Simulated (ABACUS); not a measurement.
# Electronic-structure run, with input and output: La (part 1 of 2)

System: La (1 atom in the cell).
Method: Kohn-Sham DFT of a periodic cell, r2SCAN, SG15 ONCV 1.2 PBE, no spin polarisation (ABACUS 3.10.1).

The structure derives from a Materials Project entry.

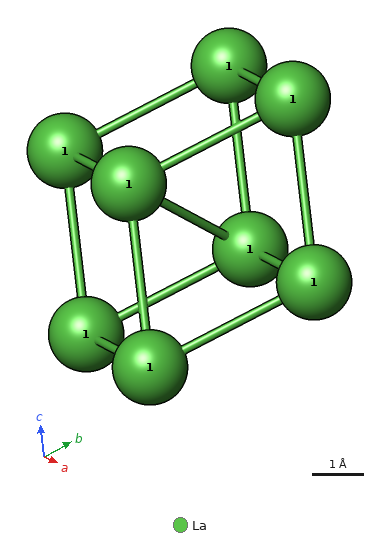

*The structure (ball-and-stick view of the cell of the calculation, seen slightly off an axis; atoms are numbered from 1 in the order of the input).*

Near neighbours in the crystal (not all of them lie inside the picture): La has 8 La at 3.68 Å.

## Key numbers

```csv
quantity,value
outcome,converged
space group (tolerance 0.01 Å),Im-3m (229)
electrons treated,11
free energy,−869.3234 eV
Fermi energy of the self-consistent step,10.822 eV
gap on the k-point mesh,none (metallic)
pressure,−0.12 GPa
largest force (length of the vector),under 0.001 eV/Å
hardware,"4 threads of Intel Xeon (Sapphire Rapids), 16 GiB of memory available, shared host"
```

## Notes

Points of doubt noted for this run: home made orbitals.

## Input
```
INPUT_PARAMETERS
suffix              La
calculation         scf
basis_type          lcao
pseudo_dir          ./
orbital_dir         ./
latname             bcc
symmetry            1
dft_functional      MGGA_X_R2SCAN+MGGA_C_R2SCAN
ecutwfc             111
pseudo_rcut         10
nspin               1
nbands              16
ks_solver           genelpa
smearing_method     fd
smearing_sigma      0.00367493
scf_thr             1e-07
scf_nmax            100
mixing_type         broyden
mixing_beta         0.7
cal_force           1
cal_stress          1
mixing_tau          1
out_mul             1
out_chg             1
```

## File STRU
```
ATOMIC_SPECIES
La 138.9055 La_ONCV_PBE-1.2.upf

NUMERICAL_ORBITAL
La_confined-atom_8au_3s2p2d1f.orb

LATTICE_CONSTANT
8.0269181183

ATOMIC_POSITIONS
Direct

La
0.0
1
0.0000000000 0.0000000000 0.0000000000 1 1 1
```

## File KPT
```
K_POINTS
0
Gamma
7 7 7 0 0 0
```

Launched with:
```bash
OMP_NUM_THREADS=1 mpirun -np 4 abacus > log
```

## What the program printed
```
ABACUS v3.10.1

               Atomic-orbital Based Ab-initio Computation at UStc

 ------------------------------------------------------------------------------------

 READING GENERAL INFORMATION
                           global_out_dir = OUT.La/
                           global_in_card = INPUT
                               pseudo_dir = ./
                              orbital_dir = ./
                                    DSIZE = 4
                                    GSIZE = 1

 READING UNITCELL INFORMATION
                                    ntype = 1
                  lattice constant (Bohr) = 8.02692
              lattice constant (Angstrom) = 4.24766

 READING ATOM TYPE 1
                               atom label = La
                      L=0, number of zeta = 3
                      L=1, number of zeta = 2
                      L=2, number of zeta = 2
                      L=3, number of zeta = 1
             number of atom for this type = 1

                        TOTAL ATOM NUMBER = 1
DIRECT COORDINATES
    atom                   x                   y                   z     mag                  vx                  vy                  vz
taud_La1            0.0000000000        0.0000000000        0.0000000000  0.0000        0.0000000000        0.0000000000        0.0000000000

                          Volume (Bohr^3) = 258.593
                             Volume (A^3) = 38.3195

 Lattice vectors: (Cartesian coordinate: in unit of a_0)
                 +0.5                +0.5                +0.5
                 -0.5                +0.5                +0.5
                 -0.5                -0.5                +0.5
 Reciprocal vectors: (Cartesian coordinate: in unit of 2 pi/a_0)
                   +1                  -0                  +1
                   -1                  +1                  -0
                   +0                  -1                  +1
 The esolver type has been set to : ksdft_lcao

                PAO radial cut off (Bohr) = 10

 Read in pseudopotential file is La_ONCV_PBE-1.2.upf
                     pseudopotential type = NC
          exchange-correlation functional = PBE
                 nonlocal core correction = 0
                        valence electrons = 11
                                     lmax = 3
                           number of zeta = 0
                     number of projectors = 8
                           L of projector = 0
                           L of projector = 0
                           L of projector = 1
                           L of projector = 1
                           L of projector = 2
                           L of projector = 2
                           L of projector = 3
                           L of projector = 3
 XC functional updated to : MGGA_X_R2SCAN+MGGA_C_R2SCAN
          exchange-correlation functional = MGGA_X_R2SCAN+MGGA_C_R2SCAN
     initial pseudo atomic orbital number = 0

 SETUP THE ELECTRONS NUMBER
            electron number of element La = 11
      total electron number of element La = 11
            AUTOSET number of electrons:  = 11
                           occupied bands = 6
                                   NLOCAL = 26
                                   NBANDS = 16
                                   NBANDS = 16
                                   NLOCAL = 26

%%%%%%%%%%%%%%%%%%%%%%%%%%%%%%%%%%%%%%%%%%%%%%%%%%%%%%%%%%%%%%%%%%%%%%%%%%%%%%%%%%%%%%%%%%%%%%%%%%%%%%%%%%
 Warning: the number of valence electrons in pseudopotential > 3 for La: [Xe] 5d1 6s2
 Pseudopotentials with additional electrons can yield (more) accurate outcomes, but may be less efficient.
 If you're confident that your chosen pseudopotential is appropriate, you can safely ignore this warning.
%%%%%%%%%%%%%%%%%%%%%%%%%%%%%%%%%%%%%%%%%%%%%%%%%%%%%%%%%%%%%%%%%%%%%%%%%%%%%%%%%%%%%%%%%%%%%%%%%%%%%%%%%%

 SETUP THE PLANE WAVE BASIS
 energy cutoff for charge/potential (unit:Ry) = 444
            fft grid for charge/potential = [ 48, 48, 48 ]
                        fft grid division = [ 4, 4, 4 ]
        big fft grid for charge/potential = [ 12, 12, 12 ]
                                     nbxx = 432
                                     nrxx = 27648

 SETUP PLANE WAVES FOR CHARGE/POTENTIAL
                    number of plane waves = 40827
                         number of sticks = 1605

 PARALLEL PW FOR CHARGE/POTENTIAL
     PROC   COLUMNS(POT)             PW
        1            401          10206
        2            401          10206
        3            401          10206
        4            402          10209
 --------------- sum -------------------
        4           1605          40827
                            number of |g| = 330
                                  max |g| = 724
                                  min |g| = 2

----------- Double Check Mixing Parameters Begin ------------
mixing_type: broyden
mixing_beta: 0.7
mixing_gg0: 1
mixing_gg0_min: 0.1
mixing_ndim: 8
----------- Double Check Mixing Parameters End ------------

 LATTICE VECTORS: (CARTESIAN COORDINATE: IN UNIT OF A0)
                 +0.5                +0.5                +0.5
                 -0.5                +0.5                +0.5
                 -0.5                -0.5                +0.5
                       right hand lattice = 1
                                   NORM_A = 0.866025
                                   NORM_B = 0.866025
                                   NORM_C = 0.866025
                           ALPHA (DEGREE) = 70.5288
                           BETA  (DEGREE) = 109.471
                           GAMMA (DEGREE) = 70.5288

 The lattice vectors have been changed (STRU_SIMPLE.cif)

(for optimal symmetric configuration:)
                             BRAVAIS TYPE = 2
                     BRAVAIS LATTICE NAME = 02. Cubic I (body-centered)
                                    ibrav = 2
                                    IBRAV = 2
                                  BRAVAIS = BODY CENTERED CUBIC
                       LATTICE CONSTANT A = 1
Original cell was already a primitive cell.
                        ROTATION MATRICES = 48
              PURE POINT GROUP OPERATIONS = 48
                   SPACE GROUP OPERATIONS = 48
                              POINT GROUP = O_h
               POINT GROUP IN SPACE GROUP = O_h

 SETUP K-POINTS
                                    nspin = 1
                   Input type of k points = Monkhorst-Pack(Gamma)
                                   nkstot = 343
                       right hand lattice = 1
(for reciprocal lattice: )
                             BRAVAIS TYPE = 3
                     BRAVAIS LATTICE NAME = 03. Cubic F (face-centered)
                                    ibrav = 3
                       right hand lattice = 1
(for k-lattice: )
                             BRAVAIS TYPE = 3
                     BRAVAIS LATTICE NAME = 03. Cubic F (face-centered)
                                    ibrav = 3
                       right hand lattice = 1
                        ROTATION MATRICES = 48
                               nkstot_ibz = 20
K-POINTS REDUCTION ACCORDING TO SYMMETRY
     IBZ    DIRECT_X    DIRECT_Y    DIRECT_Z  WEIGHT  ibz2bz
       1  0.00000000  0.00000000  0.00000000  0.0029       0
       2  0.14285714  0.14285714  0.00000000  0.0350       1
       3  0.28571429  0.28571429  0.00000000  0.0350       2
       4  0.42857143  0.42857143  0.00000000  0.0350       3
       5  0.14285714  0.28571429  0.14285714  0.0700       9
       6  0.28571429  0.42857143  0.14285714  0.1399      10
       7  0.42857143 -0.14285714  0.42857143  0.0700      11
       8  0.42857143 -0.28571429  0.28571429  0.0700      18
       9  0.14285714  0.14285714  0.14285714  0.0175      57
      10  0.14285714  0.28571429  0.28571429  0.0700      58
      11  0.42857143  0.42857143  0.14285714  0.0700      59
      12  0.28571429  0.42857143  0.28571429  0.0700      66
      13  0.42857143 -0.28571429  0.42857143  0.0700      67
      14  0.14285714  0.42857143  0.14285714  0.0233      71
      15  0.42857143 -0.14285714  0.28571429  0.0700      78
      16  0.28571429 -0.28571429  0.28571429  0.0233      86
      17  0.28571429  0.28571429  0.28571429  0.0175     114
      18  0.28571429  0.42857143  0.42857143  0.0700     115
      19  0.42857143 -0.42857143  0.42857143  0.0233     123
      20  0.42857143  0.42857143  0.42857143  0.0175     171

                               nkstot now = 20
[... K-POINTS DIRECT COORDINATES: 20 rows ...]

           k-point number in this process = 20
       minimum distributed K point number = 20
[... stars of the k points ...]

[... K-POINTS CARTESIAN COORDINATES: 20 rows ...]

[... K-POINTS DIRECT COORDINATES: 20 rows ...]

 SETUP PLANE WAVES FOR WAVE FUNCTIONS
     energy cutoff for wavefunc (unit:Ry) = 111
              fft grid for wave functions = [ 48, 48, 48 ]
                    number of plane waves = 6963
                         number of sticks = 487

 PARALLEL PW FOR WAVE FUNCTIONS
     PROC   COLUMNS(POT)             PW
        1            122           1742
        2            121           1740
        3            122           1741
        4            122           1740
 --------------- sum -------------------
        4            487           6963

 SET NONLOCAL PSEUDOPOTENTIAL PROJECTORS
 max number of nonlocal projetors among all species is 8

 -------------------------------------------
 SELF-CONSISTENT
 -------------------------------------------

 SETUP SEARCHING RADIUS FOR PROGRAM TO SEARCH ADJACENT ATOMS
                  longest orb rcut (Bohr) = 8
   longest nonlocal projector rcut (Bohr) = 2.98
                     search radius (Bohr) = 22
              searching radius is (Bohr)) = 22
         searching radius unit is (Bohr)) = 8.03
                         PeriodicBoundary = 1
                        Radius(unit:lat0) = 2.74
                                   glayer = [ 5, 5, 5 ]
                             glayer_minus = [ 4, 4, 4 ]

Find the coordinate range of the input atom(unit:lat0).
                                  min_tau = [ -6, -6, -6 ]
                                  max_tau = [ 6, 6, 6 ]
                                BoxNumber = [ 9, 9, 9 ]

 SETUP EXTENDED REAL SPACE GRID FOR GRID INTEGRATION
                          real space grid = [ 48, 48, 48 ]
                 big cell numbers in grid = [ 12, 12, 12 ]
             meshcell numbers in big cell = [ 4, 4, 4 ]
                        extended fft grid = [ 17, 17, 17 ]
                dimension of extened grid = [ 47, 47, 47 ]
                            UnitCellTotal = 125
              Atom number in sub-FFT-grid = 1
    Local orbitals number in sub-FFT-grid = 26
                                ParaV.nnr = 10985
                                 init_chg = atomic

 LCAO ALGORITHM --------------- ION=   1  ELEC=   1--------------------------------

 Density error is 0.0797463627873
----------------------------------------------------------
     Energy           Rydberg                 eV
----------------------------------------------------------
 E_KohnSham     -63.8816088895       -869.1538783052
 E_Harris       -64.7690394766       -881.2279908691
 E_Fermi        0.8126174733         11.0562279313
----------------------------------------------------------

 LCAO ALGORITHM --------------- ION=   1  ELEC=   2--------------------------------

 Density error is 0.0232500547577
----------------------------------------------------------
     Energy           Rydberg                 eV
----------------------------------------------------------
 E_KohnSham     -63.8930101212       -869.3090000198
 E_Harris       -64.0827136288       -871.8900486543
 E_Fermi        0.8011878171         10.9007194802
----------------------------------------------------------

 LCAO ALGORITHM --------------- ION=   1  ELEC=   3--------------------------------

 Density error is 0.00651234835577
----------------------------------------------------------
     Energy           Rydberg                 eV
----------------------------------------------------------
 E_KohnSham     -63.8939545830       -869.3218500814
 E_Harris       -63.8842327698       -869.1895780274
 E_Fermi        0.7949975805         10.8164969904
----------------------------------------------------------
```
